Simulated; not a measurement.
**Geometry relaxation of C$_{11}$H$_{2}$ (part 1 of 3)**

C$_{11}$H$_{2}$ (slab, 26 atoms in the cell), computed with DFT PBE+D3(BJ), scalar-relativistic, plane waves, PAW, no spin polarisation.

The structure derives from an entry of the Crystallography Open Database. The input holds or restrains some coordinates.

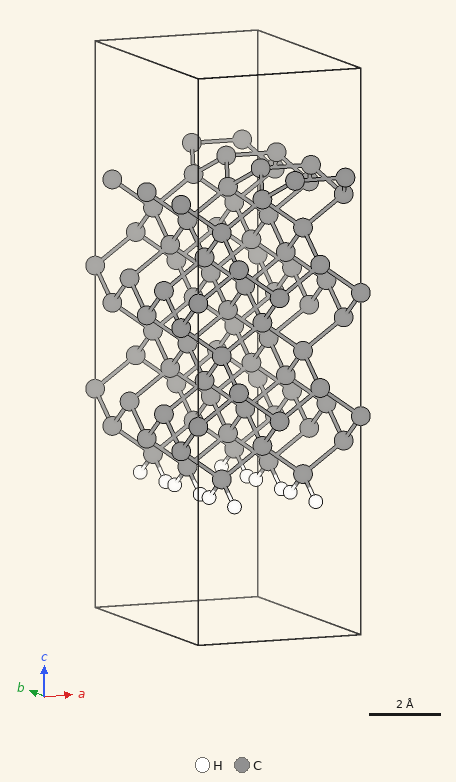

Fig. 1: The starting structure (ball-and-stick view of the 1 × 3 repeat of the cell, with the vacuum cut short, seen slightly off an axis).

Summary:

- outcome: converged under the restraints of the input
- electrons treated: 92
- free energy: −5573.8367 eV
- vacuum level above the Fermi level, top face: 4.67 eV
- vacuum level above the Fermi level, bottom face: 1.67 eV
- Fermi energy: 3.676 eV
- gap on the k-point mesh: 0.62 eV
- final volume: 333.37 Å³
- vacuum level above the Fermi level (upper face): 4.67 eV
- largest force (length of the vector) at the end, held atoms and coordinates included: 13.056 eV/Å
- hardware: 2 threads of Intel Xeon @ 2.10GHz (Emerald Rapids), 189 GiB of memory available, shared host
- wall time: 4.7 min (CPU time 8.8 min)
- peak memory: 0.81 GiB

The program warns: the exchange-correlation potential is rough where the density is thin.

Input:
```yaml
crystal:
  lattice:
    - [5.0301999768, 0.0, 0.0]
    - [0.0, 2.5150999884, 0.0]
    - [0.0, 0.0, 26.3504572859]
  atoms:
    - { symbol: H, position: [0.25, 0.1299113338, 0.3225750471] }
    - { symbol: H, position: [0.25, 0.8700886662, 0.3225750471] }
    - { symbol: H, position: [0.75, 0.8700886662, 0.3225750471] }
    - { symbol: H, position: [0.75, 0.1299113338, 0.3225750471] }
    - { symbol: C, position: [0.25, 0.5, 0.3475551069] }
    - { symbol: C, position: [0.75, 0.5, 0.3475551069] }
    - { symbol: C, position: [0.5, 0.5, 0.3813010917] }
    - { symbol: C, position: [0.0, 0.5, 0.3813010917] }
    - { symbol: C, position: [0.5, 0.0, 0.4150470764] }
    - { symbol: C, position: [0.0, 0.0, 0.4150470764] }
    - { symbol: C, position: [0.75, 0.0, 0.4487930611] }
    - { symbol: C, position: [0.25, 0.0, 0.4487930611] }
    - { symbol: C, position: [0.75, 0.5, 0.4825390458] }
    - { symbol: C, position: [0.25, 0.5, 0.4825390458] }
    - { symbol: C, position: [0.0, 0.5, 0.5162850305] }
    - { symbol: C, position: [0.5, 0.5, 0.5162850305] }
    - { symbol: C, position: [0.0, 0.0, 0.5500310152] }
    - { symbol: C, position: [0.5, 0.0, 0.5500310152] }
    - { symbol: C, position: [0.25, 0.0, 0.5837769999] }
    - { symbol: C, position: [0.75, 0.0, 0.5837769999] }
    - { symbol: C, position: [0.25, 0.5, 0.6175229846] }
    - { symbol: C, position: [0.75, 0.5, 0.6175229846] }
    - { symbol: C, position: [0.5, 0.5, 0.6512689693] }
    - { symbol: C, position: [0.0, 0.5, 0.6512689693] }
    - { symbol: C, position: [0.595, 0.0, 0.6774249529] }
    - { symbol: C, position: [0.905, 0.0, 0.6774249529] }
basis:
  ecutwfc: 420
kpoints:
  mp_grid: { grid: [5, 10, 1] }
hamiltonian:
  xc: pbe
  dispersion: d3bj
scf:
  occupations: { method: gaussian, width: 0.05 }
output:
  forces: true
  eigenvalues: true
  write_density: true
  write_potential: true
  elf: true
  volumetric_format: npy
relax:
  adjacent_minimum: "off"
  f_tol: 0.03
  max_steps: 70
  constraints: [{ sites: [0, 1, 2, 3, 4, 5, 6, 7, 8, 9, 10, 11, 12, 13] }]
efield:
  axis: 3
  dipole_correction: true
```

Launched with:
```bash
dft run input.yaml --threads 2 --pin off --max-ram 5120MiB --backend cpu --events-out ev --progress --plain --runs-dir out
```

The program's output:
```
Engine: dft, x86_64-unknown-linux-gnu
Pseudopotentials: kind: paw
Pseudopotential: H, paw, valence charge 1, recommended cutoff 420 eV (normal), H.paw
Pseudopotential: C, paw, valence charge 4, recommended cutoff 420 eV (normal), C.paw
Functional definition: PBE
  parameter kappa = 0.804
  parameter beta = 0.06672455060314922
  exchange = pbe_x(kappa = kappa, mu = beta*pi^2/3)
  correlation = pbe_c(beta = beta)
Crystal: 26 atoms, lattice volume = 333.372 Å³
Basis set: ecut = 420 eV, 6541 PW (Γ), exchange–correlation on 72×36×360 points (8 copies of the dense FFT grid, shifted against one another)
Bands: 72, of which v1, the nominal top of the filled ones, is band 46 counted from 1 (45 counted from 0)
Symmetry: 4 space group operations
Space group: Pmm2 (ITA 25), of the structure as read, at distance tolerance 6.9e-5 Å
k-points: 18 of 50
Non-local potential: H, projectors of the file, l = 0: 2, l = 1: 1
Non-local potential: C, projectors of the file, l = 0: 2, l = 1: 2, l = 2: 1
PAW form: soft (Blöchl's): semilocal exchange-correlation on the pseudo side does not see the compensation charge
PAW one-centre angular grid: H, 110 points (default); XC on 64 Gauss nodes
PAW one-centre angular grid: C, 110 points (default); XC on 64 Gauss nodes
Initial density: superposition of atomic densities (neutral atoms: chi_scale 0, normalization atom), corrected by the library's trained network
Initial wavefunctions: pseudopotential atomic-orbital guess
Functional: x = pbe(κ = 0.804, μ = 0.2195149727645171), c = pbe(β = 0.06672455060314922)
SCF iter   1: F=—  HF=-5573.047273 eV  |F-HF|=—  |Δ(HF+E_count)|=         —  Δρ=1.62e-2  dr2=8.62e0  ethr=1.77e-3  p=-0.170 e·Å  D=-9.25e-2 V/Å  ΔV_dip=2.44 eV  dr2_dipole=3.61e0  V_vac-E_F(+/−)=4.46/2.02 eV  ⟨swp⟩=11.3  Hψ=8853  notcnv=0  defer=257
efield: sawtooth ramp at fractional position 0.9500 (placed from the atoms, in the widest stretch of the axis that holds none; the zero of the levels goes with the place), width 0.1000; the density the first Hamiltonian is built on has a dipole p = -0.170 e·Å; the dipole correction subtracts the counter field D = -9.25e-2 V/Å, which shifts the + side's vacuum level by +2.44 eV against the − side's; the planar-averaged density in the ramp window peaks in size at 3.2e-5 e/Å³
preconditioner: auto → LDOS  [metal: Δε(μ)=0.029 eV  Ē_g=15.738 eV  σ=0.050 eV  W_gap=0.32  n_scr=48 (ndim 8)  ℏωp=19.5 eV  f_vac=0.545  D(μ)=5.41/eV (n_scr^D=32)  β→1.0]
SCF iter   2: F=—  HF=-5572.804273 eV  |F-HF|=—  |Δ(HF+E_count)|=   2.43e-1  Δρ=1.18e-2  dr2=1.69e0  ethr=1.77e-3  p=-0.161 e·Å  D=-8.72e-2 V/Å  ΔV_dip=2.30 eV  dr2_dipole=6.72e-1  V_vac-E_F(+/−)=4.54/2.24 eV  ⟨swp⟩=3.3  Hψ=2117  notcnv=0  defer=363
SCF iter   3: F=—  HF=-5572.653421 eV  |F-HF|=—  |Δ(HF+E_count)|=   1.51e-1  Δρ=4.61e-3  dr2=1.12e-1  ethr=1.77e-3  p=-0.213 e·Å  D=-1.16e-1 V/Å  ΔV_dip=3.05 eV  dr2_dipole=3.52e-5  V_vac-E_F(+/−)=4.76/1.71 eV  ⟨swp⟩=2.2  Hψ=1712  notcnv=0  defer=364
SCF iter   4: F=—  HF=-5572.642212 eV  |F-HF|=—  |Δ(HF+E_count)|=   1.12e-2  Δρ=2.32e-3  dr2=4.44e-2  ethr=1.22e-4  p=-0.210 e·Å  D=-1.14e-1 V/Å  ΔV_dip=3.00 eV  dr2_dipole=5.92e-4  V_vac-E_F(+/−)=4.94/1.95 eV  ⟨swp⟩=3.5  Hψ=2136  notcnv=0  defer=356
SCF iter   5: F=—  HF=-5572.639273 eV  |F-HF|=—  |Δ(HF+E_count)|=   2.94e-3  Δρ=1.36e-3  dr2=2.81e-2  ethr=4.82e-5  p=-0.231 e·Å  D=-1.25e-1 V/Å  ΔV_dip=3.30 eV  dr2_dipole=1.18e-4  V_vac-E_F(+/−)=5.07/1.76 eV  ⟨swp⟩=3.3  Hψ=2098  notcnv=0  defer=355
SCF iter   6: F=—  HF=-5572.634951 eV  |F-HF|=—  |Δ(HF+E_count)|=   4.32e-3  Δρ=7.38e-4  dr2=1.21e-2  ethr=3.06e-5  p=-0.222 e·Å  D=-1.21e-1 V/Å  ΔV_dip=3.18 eV  dr2_dipole=4.94e-3  V_vac-E_F(+/−)=5.12/1.94 eV  ⟨swp⟩=2.2  Hψ=1572  notcnv=0  defer=353
SCF iter   7: F=—  HF=-5572.634138 eV  |F-HF|=—  |Δ(HF+E_count)|=   8.14e-4  Δρ=2.96e-4  dr2=2.66e-3  ethr=1.32e-5  p=-0.227 e·Å  D=-1.23e-1 V/Å  ΔV_dip=3.24 eV  dr2_dipole=1.60e-3  V_vac-E_F(+/−)=5.18/1.94 eV  ⟨swp⟩=2.2  Hψ=1518  notcnv=0  defer=356
SCF iter   8: F=—  HF=-5572.633985 eV  |F-HF|=—  |Δ(HF+E_count)|=   1.53e-4  Δρ=1.45e-4  dr2=4.32e-4  ethr=2.89e-6  p=-0.231 e·Å  D=-1.25e-1 V/Å  ΔV_dip=3.30 eV  dr2_dipole=2.68e-4  V_vac-E_F(+/−)=5.23/1.93 eV  ⟨swp⟩=2.3  Hψ=1581  notcnv=0  defer=356
SCF iter   9: F=—  HF=-5572.633963 eV  |F-HF|=—  |Δ(HF+E_count)|=   2.17e-5  Δρ=5.59e-5  dr2=3.92e-5  ethr=4.69e-7  p=-0.233 e·Å  D=-1.27e-1 V/Å  ΔV_dip=3.33 eV  dr2_dipole=2.13e-5  V_vac-E_F(+/−)=5.25/1.91 eV  ⟨swp⟩=2.2  Hψ=1619  notcnv=0  defer=356
SCF iter  10: F=-5572.633961 eV  HF=-5572.633962 eV  |F-HF|=1.72e-6  |Δ(HF+E_count)|=   7.31e-7  Δρ=3.30e-5  dr2=4.78e-6  ethr=2.45e-8  p=-0.234 e·Å  D=-1.27e-1 V/Å  ΔV_dip=3.35 eV  dr2_dipole=7.73e-7  V_vac-E_F(+/−)=5.25/1.91 eV  ⟨swp⟩=34.0  Hψ=17899  notcnv=0
SCF 1 converged in 10 iterations: F = -5572.633961 eV  dr2 = 4.78e-6
  Residual-converged pass: ⟨swp⟩=1.0  Hψ=1368  notcnv=0  max |occ|·‖R‖ = 6.9e-9 eV (tolerance 1.0e-8 eV)  dr2=4.78e-6  dr2_onsite=4.45e-8  max |Δocc| = 6.1e-10
  greatest PAW one-centre occupation: 0.667 electrons in one spin orbital (limit 2), on the C atom at site 21 (counted from 0), in its partial waves of l = 0
relax step   1: F+E_penalty+E_count = -5572.63396078 eV  Δ(F+E_penalty+E_count) = +0.000e0 eV  max|allowed force component| = 4.818e0 eV/Å  Δτ_max = 0.0000 Å  (10 SCF iters, dr2 threshold 2.25e-5 eV, accepted)
Initial density: handed on by an earlier stage of this run
Initial wavefunctions: those handed on with the density
iter 1 solved again at ethr=3.37e-4 eV; its pass at ethr=3.10e-3 eV (dr2=3.10e-1 eV) is discarded
SCF iter   1: F=—  HF=-5573.753378 eV  |F-HF|=—  |Δ(HF+E_count)|=         —  Δρ=1.17e-2  dr2=3.02e-1  ethr=3.37e-4  p=-0.234 e·Å  D=-1.27e-1 V/Å  ΔV_dip=3.35 eV  dr2_dipole=1.91e-4  V_vac-E_F(+/−)=5.26/1.91 eV  ⟨swp⟩=2.1  Hψ=5116  notcnv=0  defer=354
efield: sawtooth ramp at fractional position 0.9500 (handed on by an earlier solve), width 0.1000; the density the first Hamiltonian is built on has a dipole p = -0.234 e·Å; the dipole correction subtracts the counter field D = -1.27e-1 V/Å, which shifts the + side's vacuum level by +3.35 eV against the − side's; the planar-averaged density in the ramp window peaks in size at 6.1e-6 e/Å³
preconditioner: auto → LDOS  [insulator: Δε(μ)=0.150 eV  Ē_g=15.985 eV  σ=0.050 eV  W_gap=0.96  n_scr=48 (ndim 8)  ℏωp=19.5 eV  f_vac=0.548  D(μ)=0.16/eV (n_scr^D=2)  ε∞_Penn≈2.5  β→1.0]
SCF iter   2: F=—  HF=-5573.750002 eV  |F-HF|=—  |Δ(HF+E_count)|=   3.38e-3  Δρ=6.92e-3  dr2=2.59e-1  ethr=3.28e-4  p=-0.208 e·Å  D=-1.13e-1 V/Å  ΔV_dip=2.98 eV  dr2_dipole=5.91e-5  V_vac-E_F(+/−)=4.86/1.88 eV  ⟨swp⟩=3.3  Hψ=2242  notcnv=0  defer=354
preconditioner: auto → Resta (q_TF=auto, 2.201 Å⁻¹)  ε∞=2.5  [insulator: Δε(μ)=0.255 eV  Ē_g=15.989 eV  σ=0.050 eV  W_gap=1.00  n_scr=48 (ndim 8)  ℏωp=19.5 eV  f_vac=0.549  D(μ)=0.00/eV (n_scr^D=0)  ε∞_Penn≈2.5  vacuum switching on, ρ_ref=1.9e-2 e/Å³  β→0.5]
SCF iter   3: F=—  HF=-5573.668844 eV  |F-HF|=—  |Δ(HF+E_count)|=   8.12e-2  Δρ=1.83e-3  dr2=3.98e-3  ethr=2.81e-4  p=-0.224 e·Å  D=-1.21e-1 V/Å  ΔV_dip=3.20 eV  dr2_dipole=1.20e-4  V_vac-E_F(+/−)=5.05/1.85 eV  ⟨swp⟩=3.1  Hψ=2353  notcnv=0  defer=371
SCF iter   4: F=—  HF=-5573.669477 eV  |F-HF|=—  |Δ(HF+E_count)|=   6.32e-4  Δρ=4.29e-4  dr2=6.26e-4  ethr=4.32e-6  p=-0.215 e·Å  D=-1.17e-1 V/Å  ΔV_dip=3.08 eV  dr2_dipole=1.59e-4  V_vac-E_F(+/−)=4.99/1.91 eV  ⟨swp⟩=2.8  Hψ=1973  notcnv=0  defer=371
SCF iter   5: F=—  HF=-5573.669487 eV  |F-HF|=—  |Δ(HF+E_count)|=   1.01e-5  Δρ=1.23e-4  dr2=7.91e-5  ethr=1.09e-7  p=-0.220 e·Å  D=-1.19e-1 V/Å  ΔV_dip=3.14 eV  dr2_dipole=2.92e-5  V_vac-E_F(+/−)=5.01/1.87 eV  ⟨swp⟩=27.1  Hψ=17557  notcnv=0
SCF iter   6: F=-5573.669484 eV  HF=-5573.669487 eV  |F-HF|=2.61e-6  |Δ(HF+E_count)|=   7.51e-8  Δρ=4.18e-5  dr2=7.54e-6  ethr=8.59e-8  p=-0.218 e·Å  D=-1.18e-1 V/Å  ΔV_dip=3.12 eV  dr2_dipole=2.65e-7  V_vac-E_F(+/−)=5.00/1.88 eV  ⟨swp⟩=22.2  Hψ=15162  notcnv=0
SCF 2 converged in 6 iterations: F = -5573.669484 eV  dr2 = 7.54e-6
  greatest PAW one-centre occupation: 0.667 electrons in one spin orbital (limit 2), on the C atom at site 4 (counted from 0), in its partial waves of l = 0
relax step   2: F+E_penalty+E_count = -5573.66948417 eV  Δ(F+E_penalty+E_count) = -1.036e0 eV  max|allowed force component| = 2.661e0 eV/Å  Δτ_max = 0.1136 Å  (6 SCF iters, dr2 threshold 1.00e-4 eV, accepted)
SCF iter   1: F=—  HF=-5573.669598 eV  |F-HF|=—  |Δ(HF+E_count)|=         —  Δρ=8.99e-3  dr2=2.65e-1  ethr=1.56e-3  p=-0.218 e·Å  D=-1.18e-1 V/Å  ΔV_dip=3.12 eV  dr2_dipole=1.24e-2  V_vac-E_F(+/−)=4.88/1.76 eV  ⟨swp⟩=4.1  Hψ=3024  notcnv=0  defer=331
efield: sawtooth ramp at fractional position 0.9500 (handed on by an earlier solve), width 0.1000; the density the first Hamiltonian is built on has a dipole p = -0.218 e·Å; the dipole correction subtracts the counter field D = -1.18e-1 V/Å, which shifts the + side's vacuum level by +3.12 eV against the − side's; the planar-averaged density in the ramp window peaks in size at 6.2e-6 e/Å³
preconditioner: auto → Resta (q_TF=auto, 2.201 Å⁻¹)  ε∞=2.5  [insulator: Δε(μ)=0.455 eV  Ē_g=15.875 eV  σ=0.050 eV  W_gap=1.00  n_scr=48 (ndim 8)  ℏωp=19.5 eV  f_vac=0.546  D(μ)=0.00/eV (n_scr^D=0)  ε∞_Penn≈2.5  vacuum switching on, ρ_ref=1.8e-2 e/Å³]
SCF iter   2: F=—  HF=-5573.612522 eV  |F-HF|=—  |Δ(HF+E_count)|=   5.71e-2  Δρ=3.65e-3  dr2=4.17e-2  ethr=2.88e-4  p=-0.262 e·Å  D=-1.42e-1 V/Å  ΔV_dip=3.74 eV  dr2_dipole=6.43e-3  V_vac-E_F(+/−)=5.19/1.45 eV  ⟨swp⟩=2.9  Hψ=2232  notcnv=0  defer=359
SCF iter   3: F=—  HF=-5573.605820 eV  |F-HF|=—  |Δ(HF+E_count)|=   6.70e-3  Δρ=2.00e-3  dr2=6.86e-3  ethr=4.53e-5  p=-0.231 e·Å  D=-1.26e-1 V/Å  ΔV_dip=3.31 eV  dr2_dipole=1.31e-4  V_vac-E_F(+/−)=4.94/1.64 eV  ⟨swp⟩=2.7  Hψ=1791  notcnv=0  defer=359
SCF iter   4: F=—  HF=-5573.605344 eV  |F-HF|=—  |Δ(HF+E_count)|=   4.76e-4  Δρ=9.15e-4  dr2=1.65e-3  ethr=7.45e-6  p=-0.233 e·Å  D=-1.26e-1 V/Å  ΔV_dip=3.33 eV  dr2_dipole=3.45e-5  V_vac-E_F(+/−)=4.93/1.60 eV  ⟨swp⟩=2.3  Hψ=2048  notcnv=0  defer=353
SCF iter   5: F=—  HF=-5573.605142 eV  |F-HF|=—  |Δ(HF+E_count)|=   2.02e-4  Δρ=2.34e-4  dr2=8.65e-5  ethr=1.79e-6  p=-0.229 e·Å  D=-1.24e-1 V/Å  ΔV_dip=3.28 eV  dr2_dipole=7.47e-7  V_vac-E_F(+/−)=4.90/1.61 eV  ⟨swp⟩=2.0  Hψ=1645  notcnv=0  defer=353
SCF iter   6: F=-5573.605152 eV  HF=-5573.605154 eV  |F-HF|=1.42e-6  |Δ(HF+E_count)|=   1.15e-5  Δρ=4.73e-5  dr2=6.56e-6  ethr=9.40e-8  p=-0.229 e·Å  D=-1.25e-1 V/Å  ΔV_dip=3.28 eV  dr2_dipole=3.71e-7  V_vac-E_F(+/−)=4.89/1.61 eV  ⟨swp⟩=28.1  Hψ=17504  notcnv=0
SCF 3 converged in 6 iterations: F = -5573.605152 eV  dr2 = 6.56e-6
  Residual-converged pass: ⟨swp⟩=1.0  Hψ=1368  notcnv=0  max |occ|·‖R‖ = 7.1e-9 eV (tolerance 1.0e-8 eV)  dr2=6.56e-6  dr2_onsite=4.06e-8  max |Δocc| = 5.2e-32
relax step   3: F+E_penalty+E_count = -5573.60515238 eV  Δ(F+E_penalty+E_count) = +6.433e-2 eV  max|allowed force component| = 1.813e0 eV/Å  Δτ_max = 0.0879 Å  (6 SCF iters, dr2 threshold 1.00e-4 eV, rejected (line search))
SCF iter   1: F=—  HF=-5573.893254 eV  |F-HF|=—  |Δ(HF+E_count)|=         —  Δρ=8.47e-3  dr2=2.23e-1  ethr=2.46e-3  p=-0.229 e·Å  D=-1.25e-1 V/Å  ΔV_dip=3.28 eV  dr2_dipole=5.41e-3  V_vac-E_F(+/−)=4.86/1.58 eV  ⟨swp⟩=4.1  Hψ=2783  notcnv=0  defer=326
efield: sawtooth ramp at fractional position 0.9500 (handed on by an earlier solve), width 0.1000; the density the first Hamiltonian is built on has a dipole p = -0.229 e·Å; the dipole correction subtracts the counter field D = -1.25e-1 V/Å, which shifts the + side's vacuum level by +3.28 eV against the − side's; the planar-averaged density in the ramp window peaks in size at 6.2e-6 e/Å³
preconditioner: auto → Resta (q_TF=auto, 2.201 Å⁻¹)  ε∞=2.5  [insulator: Δε(μ)=0.807 eV  Ē_g=15.999 eV  σ=0.050 eV  W_gap=1.00  n_scr=48 (ndim 8)  ℏωp=19.5 eV  f_vac=0.550  D(μ)=0.00/eV (n_scr^D=0)  ε∞_Penn≈2.5  vacuum switching on, ρ_ref=1.9e-2 e/Å³]
SCF iter   2: F=—  HF=-5573.835830 eV  |F-HF|=—  |Δ(HF+E_count)|=   5.74e-2  Δρ=3.28e-3  dr2=1.84e-2  ethr=2.42e-4  p=-0.199 e·Å  D=-1.08e-1 V/Å  ΔV_dip=2.85 eV  dr2_dipole=3.39e-4  V_vac-E_F(+/−)=4.57/1.73 eV  ⟨swp⟩=3.0  Hψ=2277  notcnv=0  defer=373
SCF iter   3: F=—  HF=-5573.833217 eV  |F-HF|=—  |Δ(HF+E_count)|=   2.61e-3  Δρ=1.48e-3  dr2=3.18e-3  ethr=2.00e-5  p=-0.208 e·Å  D=-1.13e-1 V/Å  ΔV_dip=2.97 eV  dr2_dipole=2.93e-5  V_vac-E_F(+/−)=4.65/1.68 eV  ⟨swp⟩=2.1  Hψ=1743  notcnv=0  defer=373
SCF iter   4: F=—  HF=-5573.833169 eV  |F-HF|=—  |Δ(HF+E_count)|=   4.80e-5  Δρ=3.04e-4  dr2=4.31e-4  ethr=3.45e-6  p=-0.206 e·Å  D=-1.12e-1 V/Å  ΔV_dip=2.94 eV  dr2_dipole=6.68e-5  V_vac-E_F(+/−)=4.65/1.71 eV  ⟨swp⟩=2.3  Hψ=1712  notcnv=0  defer=373
SCF iter   5: F=—  HF=-5573.833140 eV  |F-HF|=—  |Δ(HF+E_count)|=   2.95e-5  Δρ=8.16e-5  dr2=3.38e-5  ethr=4.68e-7  p=-0.209 e·Å  D=-1.14e-1 V/Å  ΔV_dip=2.99 eV  dr2_dipole=5.25e-6  V_vac-E_F(+/−)=4.68/1.69 eV  ⟨swp⟩=2.9  Hψ=1627  notcnv=0  defer=373
SCF iter   6: F=—  HF=-5573.833316 eV  |F-HF|=—  |Δ(HF+E_count)|=   1.76e-4  Δρ=2.67e-5  dr2=1.83e-6  ethr=3.67e-8  p=-0.208 e·Å  D=-1.13e-1 V/Å  ΔV_dip=2.98 eV  dr2_dipole=4.95e-8  V_vac-E_F(+/−)=4.67/1.69 eV  ⟨swp⟩=2.1  Hψ=2061  notcnv=0  defer=373
SCF iter   7: F=—  HF=-5573.833317 eV  |F-HF|=—  |Δ(HF+E_count)|=   1.20e-6  Δρ=8.34e-6  dr2=3.55e-7  ethr=1.99e-9  p=-0.209 e·Å  D=-1.13e-1 V/Å  ΔV_dip=2.98 eV  dr2_dipole=5.00e-8  V_vac-E_F(+/−)=4.67/1.69 eV  ⟨swp⟩=2.4  Hψ=1870  notcnv=0  defer=373
SCF iter   8: F=-5573.833317 eV  HF=-5573.833317 eV  |F-HF|=7.58e-9  |Δ(HF+E_count)|=   6.29e-8  Δρ=2.08e-6  dr2=1.90e-8  ethr=1.09e-10  p=-0.208 e·Å  D=-1.13e-1 V/Å  ΔV_dip=2.98 eV  dr2_dipole=4.79e-9  V_vac-E_F(+/−)=4.67/1.69 eV  ⟨swp⟩=24.9  Hψ=13802  notcnv=0
SCF 4 converged in 8 iterations: F = -5573.833317 eV  dr2 = 1.90e-8
relax step   4: F+E_penalty+E_count = -5573.83331748 eV  Δ(F+E_penalty+E_count) = -1.638e-1 eV  max|allowed force component| = 2.455e-1 eV/Å  Δτ_max = 0.0429 Å  (8 SCF iters, accepted)
```
